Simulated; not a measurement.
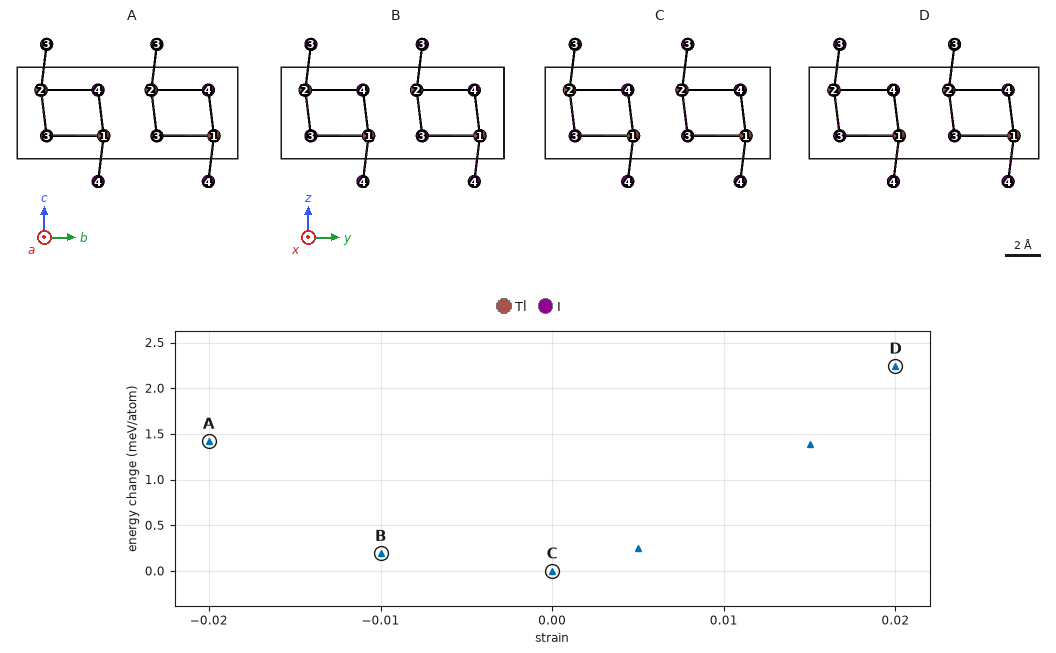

Energy scan for crystalline TlI (Cmcm), in which the cell is strained along y alone, with the atoms kept at their fractional coordinates. x, y and z are the Cartesian axes of the input. The lettered frames are marked on the plot. A ball-and-stick model of the conventional cell (2 times the calculation's cell), repeated 1 × 1 × 1 with one cell outlined, seen along the a axis. Lengths and directions refer to the drawn axes.

The calculation used DFT PBE+D3(BJ), scalar-relativistic, plane waves, PAW. Set-up: plane-wave cutoff 420 eV; k-point mesh 6 × 6 × 6; occupations gaussian; smearing width 0.05 eV; no spin polarisation. Energies (free energies at the smearing named) are counted from the cell as listed in its source, which wasn't relaxed.

> Read off the main features of the energy profile.

The lowest computed point lies at the strain 0.00 (0.00 meV/atom). At the ends of the scan the energy is 1.42 meV/atom (−0.02) and 2.24 meV/atom (0.02). The curvature at zero strain, (1/V) d²E/dε², is about 38 GPa; it is C₂₂ with clamped ions. The distortion keeps the space group Cmcm. At the strain −0.02 the cell of the drawing goes b 12.920 → 12.662 Å.

Time and hardware: 6 of the runs behind this (PBE+D3(BJ) single point; inputs of 4 atoms) took 7 to 7.9 s of wall time each (median 7.5 s), on one thread (processor not recorded). Launch command: `dft run input.yaml --threads 1 --pin off --max-ram 1228MiB --backend cpu --events-out ev --progress --plain --runs-dir out`. The program was a development build.
